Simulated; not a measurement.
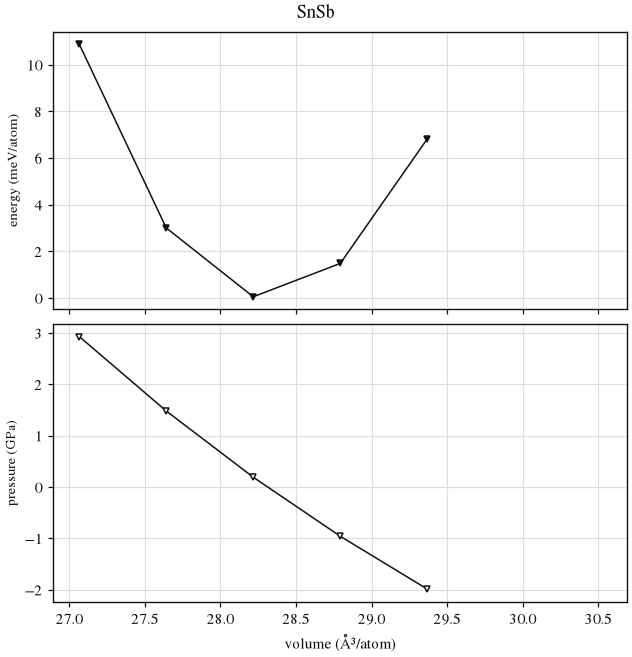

The picture above shows the energy and pressure against volume for SnSb, space group Fm-3m (No. 225).

Cell as given: a = 4.335 Å, b = 4.335 Å, c = 4.335 Å, α = 60.00°, β = 60.00°, γ = 60.00°; 2 atoms.

Computed with an electronic-structure code: plane-wave DFT, collinear spins; energies at scaled volumes of the given cell, shape and fractions fixed, counted from the fit's minimum, third-order Birch-Murnaghan fit. Level: PBE with D3(BJ), collinear spin.

- k mesh: 8×8×8
- occupations: Methfessel–Paxton
- smearing width: 0.05 eV
- potentials: PseudoDojo standard
- wave cutoff: 1088 eV
- density cutoff: 4354 eV

The points at volume 29.95 Å³/atom and 30.52 Å³/atom are left out of the plot. What values does the calculation give there?

```json
{"volume (Å³/atom)": "29.95", "energy (meV/atom)": "15.62", "pressure (GPa)": "-2.89"}
{"volume (Å³/atom)": "30.52", "energy (meV/atom)": "27.41", "pressure (GPa)": "-3.65"}
```

Note: the program warns: filled band counts differ across k points; the program warns: seeded moment not kept.

The PBE+D3(BJ) equation of state behind this (2 atoms in its input) needed 53 s (wall time) on 2 threads of Arm Neoverse V1. The host was shared with other jobs. The program was a development build.
